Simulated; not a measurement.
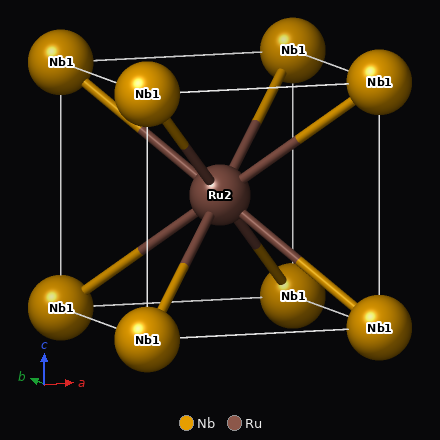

The system is NbRu (Pm-3m, No. 221; 2 atoms in the cell); the picture shows the reference structure. The cell is strained homogeneously, by one strain along x and y and another along z, with fractional coordinates fixed (x, y and z along the cube axes). The first coordinate is: strain along x and y; the second: strain along z. The scan uses a 5 × 5 grid. At 2 points there is no value. Energies are in meV/atom, from the lowest grid point. The reference cell is the one listed in the database, not relaxed at this level. The calculation used an electronic-structure code, DFT r2SCAN, scalar-relativistic, plane waves, PAW. Settings: cutoff 500 eV, k-mesh 16×16×16, gaussian smearing 0.15 eV, no spin polarisation.

Its coordinates:

```yaml
crystal:
  lattice:
    - [3.18400, 0.00000, 0.00000]
    - [0.00000, 3.18400, 0.00000]
    - [0.00000, 0.00000, 3.18400]
  atoms:
    - { symbol: Nb, position: [0.00000, 0.00000, 0.00000] }
    - { symbol: Ru, position: [0.50000, 0.50000, 0.50000] }
```

Range: strain along x and y from −8 to 8 %; strain along z from −8 to 8 %.

Q: What will the energy surface look like?

A: The lowest grid point is at strain along x and y = −4 %, strain along z = 8 %. The highest grid point, strain along x and y = −8 %, strain along z = −8 %, lies 758 meV/atom above the lowest.

```csv
"strain along z ↓, strain along x and y →",−8,−4,0,4,8
8,67,0,112,351,666
4,142,3,57,–,498
0,278,54,27,132,347
−4,484,149,19,–,230
−8,758,286,63,38,162
```

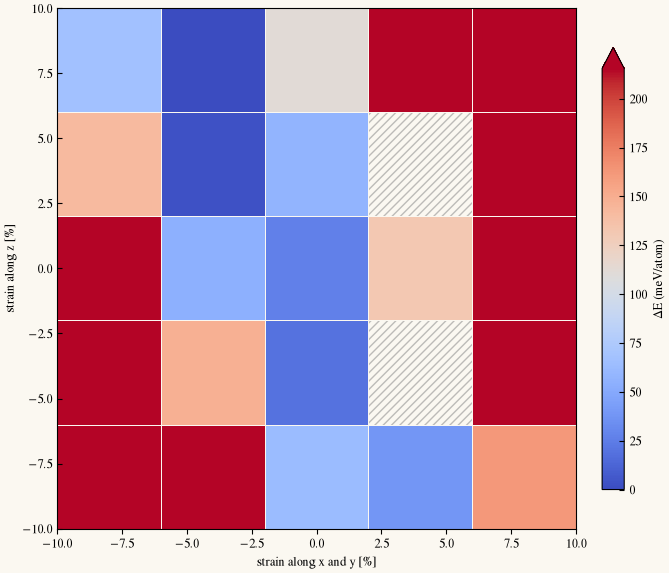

Drawn: one coloured cell a grid point, one colour for all values above the top of the scale, hatched blanks where no value was computed.
